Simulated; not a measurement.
# CrAgS2 (R3m): notebook, part 2 of 2

The steps go on from the part before.

## Step 5: Band structure, PBEsol, collinear spin, ferromagnetic start

Input file input.yaml:

```yaml
crystal:
  lattice:
    - [1.7487, 1.0096124157, 6.827]
    - [-1.7487, 1.0096124157, 6.827]
    - [0.0, -2.0192248315, 6.827]
  atoms:
    - { symbol: Ag, position: [0.844, 0.844, 0.844] }
    - { symbol: Cr, position: [0.0, 0.0, 0.0], spin: 3.0 }
    - { symbol: S, position: [0.2659, 0.2659, 0.2659] }
    - { symbol: S, position: [0.7287, 0.7287, 0.7287] }
kpoints:
  mp_grid: { grid: [9, 9, 9] }
  band_path:
    path:
      - [0.0, 0.0, 0.0]
      - [0.5, 0.0, 0.0]
      - [0.5, 0.1812466927, -0.1812466927]
    npoints: 8
scf:
  occupations: { method: fermi_dirac, width: 0.05 }
hamiltonian:
  xc: pbesol
  pseudopotentials:
    kind: all_electron
    lapw: { basis_error: 0.002 }
    dirac_shells: { Ag: ["3p", "3d"], Cr: ["2p"], S: ["2p"] }
magnetization:
  spin_polarized: true
output:
  forces: true
  stress: true
  eigenvalues: true
```

Potentials or basis: all-electron LAPW, inner shells corrected to Dirac's equation.

Started as:

```bash
dft run input.yaml --threads 4 --pin off --max-ram 12288MiB --backend cpu --events-out ev --progress --plain --runs-dir out
```

Standard output:

```text
Warning: RAYON_NUM_THREADS=4 ignored (pool sized by the plan → 4); use --threads N
LAPW: plane waves up to 8.345 Å⁻¹, error target 2.0e-3 eV per atom; small_component_spin mean_spin; S in spheres of 1.022 Å, 14 of its electrons in bands, Dirac shells [2p]; Cr in spheres of 1.339 Å, 14 of its electrons in bands, Dirac shells [2p]; Ag in spheres of 1.339 Å, 29 of its electrons in bands, Dirac shells [2p, 3p, 3d] (how accurate: hamiltonian.pseudopotentials.lapw.basis_error, Limitations)
Engine: dft, x86_64-unknown-linux-gnu
Pseudopotentials: kind: all_electron
Pseudopotential: Ag, LAPW, valence charge 29, lapw/all_electron/scalar/gaussian/Ag, Koelling and Harmon's equation with Dirac's for 2p 3p 3d, gaussian nucleus
Pseudopotential: Cr, LAPW, valence charge 14, lapw/all_electron/scalar/gaussian/Cr, Koelling and Harmon's equation with Dirac's for 2p, gaussian nucleus
Pseudopotential: S, LAPW, valence charge 14, lapw/all_electron/scalar/gaussian/S, Koelling and Harmon's equation with Dirac's for 2p, gaussian nucleus
Functional definition: PBEsol
  exchange = pbesol_x
  correlation = pbesol_c
Crystal: 4 atoms, lattice volume = 72.319 Å³
Basis set: ecut = 265.3135014347874 eV, 733 PW (Γ), FFT grids on a1−a3, a2−a3, a3, exchange–correlation at level 2
Bands: 45, of which v1, the nominal top of the filled ones, is band 36 counted from 1 (35 counted from 0)
Symmetry: 6 space group operations
Space group: R3m (ITA 160), of the structure as read, at distance tolerance 4.2e-5 Å
Magnetic group: BNS 160.65 (UNI 1295), of the structure as read, at distance tolerance 4.2e-5 Å
k-points: 85 of 729 (time reversal used)
Non-local potential: Ag, projectors of the file, none
Non-local potential: Cr, projectors of the file, none
Non-local potential: S, projectors of the file, none
Initial density: superposition of atomic densities (chi_scale 0.1, normalization cell, long waves kept (reshape's long-wave potential 0.13 eV rms))
Starting moments: Σ|m| = 3 μB on 1 of 4 sites
Initial wavefunctions: plane waves of lowest kinetic energy (no species holds an atomic orbital)
Functional: x = pbesol(κ = 0.804, μ = 0.12345679012345678), c = pbesol(β = 0.046)
iter 1 solved again at ethr=4.28e-3 eV; its pass at ethr=1.00e-1 eV (dr2=3.04e0 eV) is discarded
SCF iter   1: F=—  HF=-194880.804995 eV  |F-HF|=—  |Δ(HF+E_count)|=         —  Δρ=2.55e-2 (↑2.00e-2 ↓2.55e-2)  dr2=3.05e0  dr2_m=1.52e-2  M=2.996 μB ∫|m|=3.120 μB  β_m=0.30  ethr=4.28e-3  ⟨swp⟩=2.0  Hψ=49615  notcnv=0
Mixer restart at iter 1: flushing history
preconditioner: auto → Resta (q_TF=auto, 2.720 Å⁻¹)  ε∞=7.2  [insulator: Δε(μ)=0.299 eV  Ē_g=9.419 eV  σ=0.050 eV  W_gap=0.89  n_scr=28 (ndim 8)  ℏωp=23.5 eV  f_vac=0.048  D(μ)=0.09/eV (n_scr^D=0)  ε∞_Penn≈7.2]
spin=Collinear: Resta preconditioning applied to the charge; magnetization (m = ρ↑ − ρ↓) channel mixes plain (no charge-response kernel on spin).
SCF iter   2: F=—  HF=-194880.534562 eV  |F-HF|=—  |Δ(HF+E_count)|=   2.70e-1  Δρ=1.44e-2 (↑9.67e-3 ↓1.44e-2)  dr2=9.32e-1  dr2_m=1.98e-2  M=3.000 μB ∫|m|=3.208 μB  β_m=0.34  ethr=4.28e-3  ⟨swp⟩=2.2  Hψ=21633  notcnv=0
SCF iter   3: F=—  HF=-194880.528732 eV  |F-HF|=—  |Δ(HF+E_count)|=   5.83e-3  Δρ=9.80e-3 (↑6.52e-3 ↓9.80e-3)  dr2=3.97e-1  dr2_m=8.55e-3  M=3.000 μB ∫|m|=3.225 μB  β_m=0.57  ethr=1.31e-3  ⟨swp⟩=2.1  Hψ=21607  notcnv=0
iter 4 solved again at ethr=1.14e-5 eV; its pass at ethr=5.59e-4 eV (dr2=8.06e-3 eV) is discarded
SCF iter   4: F=—  HF=-194880.561904 eV  |F-HF|=—  |Δ(HF+E_count)|=   3.32e-2  Δρ=1.51e-3 (↑1.34e-3 ↓1.51e-3)  dr2=8.07e-3  dr2_m=3.90e-5  M=3.000 μB ∫|m|=3.261 μB  β_m=0.74  ethr=1.14e-5  ⟨swp⟩=2.0  Hψ=38295  notcnv=0
SCF iter   5: F=—  HF=-194880.566202 eV  |F-HF|=—  |Δ(HF+E_count)|=         —  Δρ=5.03e-4 (↑5.03e-4 ↓4.97e-4)  dr2=1.18e-3  dr2_m=7.81e-7  M=3.000 μB ∫|m|=3.260 μB  β_m=0.80  ethr=1.14e-5  ⟨swp⟩=2.0  Hψ=20834  notcnv=0
the basis was enlarged: its passes take 968.4 KiB over the memory plan, 4 of 4 planned eigensolver slots
SCF iter   6: F=—  HF=-194880.566416 eV  |F-HF|=—  |Δ(HF+E_count)|=   2.14e-4  Δρ=2.36e-4 (↑2.36e-4 ↓1.83e-4)  dr2=2.15e-4  dr2_m=1.77e-6  M=3.000 μB ∫|m|=3.258 μB  β_m=0.74  ethr=1.66e-6  ⟨swp⟩=2.0  Hψ=20834  notcnv=0
SCF iter   7: F=—  HF=-194880.566404 eV  |F-HF|=—  |Δ(HF+E_count)|=   1.17e-5  Δρ=1.09e-4 (↑1.09e-4 ↓9.64e-5)  dr2=1.22e-4  dr2_m=1.60e-7  M=3.000 μB ∫|m|=3.259 μB  β_m=0.59  ethr=3.02e-7  ⟨swp⟩=2.0  Hψ=20837  notcnv=0
SCF iter   8: F=—  HF=-194880.566359 eV  |F-HF|=—  |Δ(HF+E_count)|=   4.56e-5  Δρ=4.98e-5 (↑4.98e-5 ↓4.94e-5)  dr2=2.60e-5  dr2_m=1.54e-8  M=3.000 μB ∫|m|=3.258 μB  β_m=0.78  ethr=1.71e-7  ⟨swp⟩=2.0  Hψ=20833  notcnv=0
SCF iter   9: F=—  HF=-194880.566351 eV  |F-HF|=—  |Δ(HF+E_count)|=   7.62e-6  Δρ=1.77e-5 (↑1.77e-5 ↓1.70e-5)  dr2=2.12e-6  dr2_m=1.72e-9  M=3.000 μB ∫|m|=3.258 μB  β_m=0.78  ethr=3.66e-8  ⟨swp⟩=2.0  Hψ=20833  notcnv=0
SCF iter  10: F=—  HF=-194880.566351 eV  |F-HF|=—  |Δ(HF+E_count)|=   2.85e-7  Δρ=6.60e-6 (↑6.41e-6 ↓6.60e-6)  dr2=1.90e-7  dr2_m=9.34e-10  M=3.000 μB ∫|m|=3.258 μB  β_m=0.89  ethr=2.99e-9  ⟨swp⟩=2.2  Hψ=20882  notcnv=0
SCF iter  11: F=-194880.566351 eV  HF=-194880.566351 eV  |F-HF|=2.39e-9  |Δ(HF+E_count)|=   4.49e-8  Δρ=2.18e-6 (↑2.18e-6 ↓2.14e-6)  dr2=2.48e-8  dr2_m=2.24e-11  M=3.000 μB ∫|m|=3.258 μB  ethr=2.68e-10  ⟨swp⟩=2.0  Hψ=20841  notcnv=0
SCF 1 converged in 11 iterations: F = -194880.566351 eV  dr2 = 2.48e-8
the search or the solves at the SCF's close seem to have found levels that the self-consistency loop had missed (the run counts 1). By its estimate they hold under 1e-12 electrons; where the run keeps them, the occupations were computed again with them
NSCF: frozen V_eff on 17 k-points
SCF converged after 11 iterations
Magnetization: 2.9999 μB (36.9999 up, 34.0001 down)
Absolute magnetization: 3.2582 μB (∫|ρ↑−ρ↓|)
Spin contamination: 0.0632 ħ² per cell (⟨S²⟩ above its minimum at these occupations)
Per-site moments (μB) at R_I (Å): [(0.01844223662822131, 1.3394111785154887), (2.911909660974784, 1.3394111785154885), (-0.01994262891232168, 1.0220480862960242), (-0.05657450010769782, 1.0220480862960242)]
Free energy (F): -194880.566351 eV
Harris-Foulkes:  -194880.566351 eV  (|F-HF|=2.39e-9)
Internal energy: -194880.566289 eV  (E = F + TS)
E sigma→0 (E₀):  -194880.566320 eV
Entropy (-TS):   -0.000062 eV (-0.015 meV/atom)
Fermi energy:    11.396206 eV
--- Per-component energies (eV) ---
  E_band       = -6421.808999
  E_kinetic    = 202003.034309
  E_xc         = -6659.534015
  E_electrostatic = -390224.066583  (all electrons and nuclei)
  E_smearing   = -0.000062  (= −TS)
  E_closure    = 0.000000  (closes the sum)
  E_atoms      = -194856.454893  (free atoms, spherical and without spin; not in F)
  Σ components = -194880.566351   (vs F -194880.566351, Δ=0.00e0)
  Basis errors (estimates in eV, not in F): energy 7.5e-4 per atom: plane waves 6.5e-4 (3.8e-4 summed), levels above the bands 4.2e-74, relativity 1.2e-7, radial functions 9.6e-5, core shells 4.7e-8; eigenvalues (radial functions only) 3.7e-6; not estimated: angular momenta, meshes, grids; target (lapw.basis_error) 2.0e-3; muffin-tin radii S 1.022 Å, Cr 1.339 Å, Ag 1.339 Å
--- Forces (eV/Å), atoms counted from 1 ---
  atom   1  Ag     0.00000000    -0.00000000     0.42445180
  atom   2  Cr     0.00000000     0.00000000    -0.08815538
  atom   3  S      0.00000000    -0.00000000     0.24091786
  atom   4  S      0.00000000     0.00000000    -0.57717606
  max |Σ_I F_I| component: 3.82e-5 eV/Å
--- Stress (GPa, compression-positive) ---
       -3.379340       0.000000       0.000000
        0.000000      -3.379340       0.000000
        0.000000       0.000000      -4.442737
  P = ⅓ Tr σ = -3.7338 GPa (-37.338 kbar)
--- Band table (eV; the first three rows and the last of 170) ---
  k-point 0 ↑: bands = ["-343.4671", "-343.4671", "-343.4247", "-343.4247", "-343.4207", "-194.0718", "-193.9935", "-139.1423", "-139.1197", "-139.1197", "-139.0716", "-139.0334", "-139.0334", "-80.1526", "-61.3338", "-43.7379", "-43.6437", "-43.6437", "-32.8125", "-32.7799", "-32.7799", "-3.0935", "-1.6558", "4.5907", "6.3157", "6.9760", "6.9760", "7.3048", "7.3048", "7.6774", "7.6774", "9.6531", "9.7722", "9.7722", "9.9163", "10.8835", "10.8835", "13.0070", "13.2827", "13.2827", "16.5503", "18.6694", "19.0985", "19.0985", "20.8260"]
  k-point 1 ↑: bands = ["-343.4671", "-343.4671", "-343.4247", "-343.4247", "-343.4207", "-194.0718", "-193.9935", "-139.1423", "-139.1197", "-139.1197", "-139.0716", "-139.0334", "-139.0334", "-80.1525", "-61.3335", "-43.7377", "-43.6449", "-43.6440", "-32.8120", "-32.7832", "-32.7807", "-2.9626", "-1.6110", "4.7416", "6.3579", "6.8784", "6.9792", "7.1143", "7.3160", "7.5068", "7.7478", "9.3743", "9.5701", "9.7751", "10.1100", "10.5793", "11.0042", "12.6895", "13.1608", "13.6013", "17.1709", "18.6533", "19.0729", "19.5278", "19.7734"]
  k-point 2 ↑: bands = ["-343.4671", "-343.4671", "-343.4247", "-343.4247", "-343.4207", "-194.0718", "-193.9935", "-139.1423", "-139.1197", "-139.1197", "-139.0716", "-139.0334", "-139.0334", "-80.1524", "-61.3330", "-43.7374", "-43.6481", "-43.6449", "-32.8107", "-32.7916", "-32.7828", "-2.5988", "-1.4976", "5.1234", "6.2850", "6.4674", "6.8699", "6.9299", "7.3835", "7.4287", "7.8804", "8.4437", "9.2917", "9.7553", "10.2479", "10.5939", "11.0295", "12.0822", "12.9807", "14.3908", "17.2274", "18.0950", "19.1401", "19.6591", "20.4261"]
  k-point 84 ↓: bands = ["-343.4669", "-343.4669", "-343.4254", "-343.4254", "-343.4147", "-194.0778", "-194.0109", "-139.1493", "-139.1298", "-139.1298", "-139.0895", "-139.0608", "-139.0608", "-80.1501", "-58.4340", "-43.7289", "-43.6451", "-43.6442", "-29.9958", "-29.9068", "-29.9038", "-2.7539", "-1.8369", "5.4504", "6.6817", "6.9363", "7.0721", "7.2875", "7.3607", "7.5684", "8.7445", "8.8354", "9.7968", "10.2086", "12.4354", "12.6907", "13.1993", "13.8538", "14.5115", "15.3122", "17.0217", "18.0452", "19.4259", "20.1511", "20.4381"]
```

Run time: 1.8 min. Hardware: 4 threads of Intel Xeon at 2.50GHz (Skylake/Cascade Lake), shared host; peak memory 1 GiB.

Results:

```
Free energy             : -194880.5664 eV
Pressure                : -3.7 GPa
Largest force           : 0.577 eV/Å
Band gap on the k mesh  : 0.64 eV, indirect (least direct gap 0.79 eV)
Band gap along the path : 0.90 eV, indirect (least direct gap 1.07 eV)
Net moment              : 3.00 μB per cell
Absolute moment         : 3.26 μB per cell
Site moments            : Ag +0.02; Cr +2.91; S -0.02, -0.06 μB
```

Forces on the atoms (eV/Å):
```
Ag   0.000  0.000  0.424
Cr   0.000  0.000 -0.088
S    0.000  0.000  0.241
S    0.000  0.000 -0.577
```

Levels at the corners of the path, in eV from the valence-band top:
Spin up:
| point | band 34 | band 35 | band 36 | band 37 | band 38 | band 39 | band 40 | band 41 |
| --- | --- | --- | --- | --- | --- | --- | --- | --- |
| Γ | -1.28 | -1.14 | -0.17 | -0.17 | 1.95 | 2.23 | 2.23 | 5.50 |
| L | -1.51 | -1.25 | -0.74 | -0.52 | 1.49 | 1.85 | 3.89 | 5.05 |
| B1 | -1.88 | -1.03 | -0.45 | -0.38 | 1.21 | 1.71 | 3.90 | 4.47 |
Spin down:
| point | band 31 | band 32 | band 33 | band 34 | band 35 | band 36 | band 37 | band 38 |
| --- | --- | --- | --- | --- | --- | --- | --- | --- |
| Γ | -2.67 | -1.39 | -0.17 | -0.17 | 1.04 | 1.34 | 1.34 | 2.55 |
| L | -2.65 | -2.47 | -1.79 | -1.42 | 0.90 | 2.22 | 2.38 | 2.97 |
| B1 | -2.95 | -2.64 | -1.77 | -1.55 | 1.73 | 2.03 | 2.26 | 2.50 |

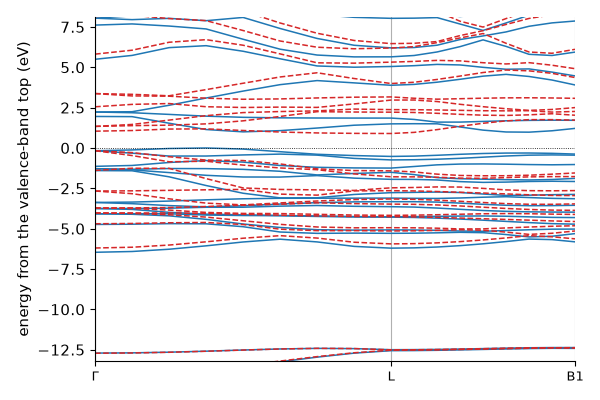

Bands along the path; spin up solid blue, spin down dashed red. Deeper bands lie below the picture.

Caveat: a cell with one magnetic atom can't hold antiferromagnetic order, which such compounds often take.

## Step 6: Overview

| potentials or basis | cutoff (eV) | basis error allowed | gap on the mesh (eV) | pressure (GPa) | moment (μB) | largest force (eV/Å) |
| --- | --- | --- | --- | --- | --- | --- |
| all-electron LAPW, scalar-relativistic | 265 | 0.002 eV/atom | 0.64 | -3.7 | 3.00 | 0.58 |
| all-electron LAPW, non-relativistic | 266 | 0.002 eV/atom | 0.73 | -1.6 | 3.00 | 0.96 |
| all-electron PAW datasets made for the crystal | 300 | - | 0.64 | -3.7 | 3.00 | 0.58 |
| all-electron LAPW, inner shells corrected to Dirac's equation | 265 | 0.002 eV/atom | 0.64 | -3.7 | 3.00 | 0.58 |

Alike in all rows: task band structure; level PBEsol; spin collinear, ferromagnetic start; cell as given; k mesh 9 × 9 × 9; smearing fermi-dirac 0.05 eV.

Caveats: a cell with one magnetic atom can't hold antiferromagnetic order, which such compounds often take; relativity is left out, which matters for the heavier elements (some runs).

Compare energies only between runs with the same functional and basis.
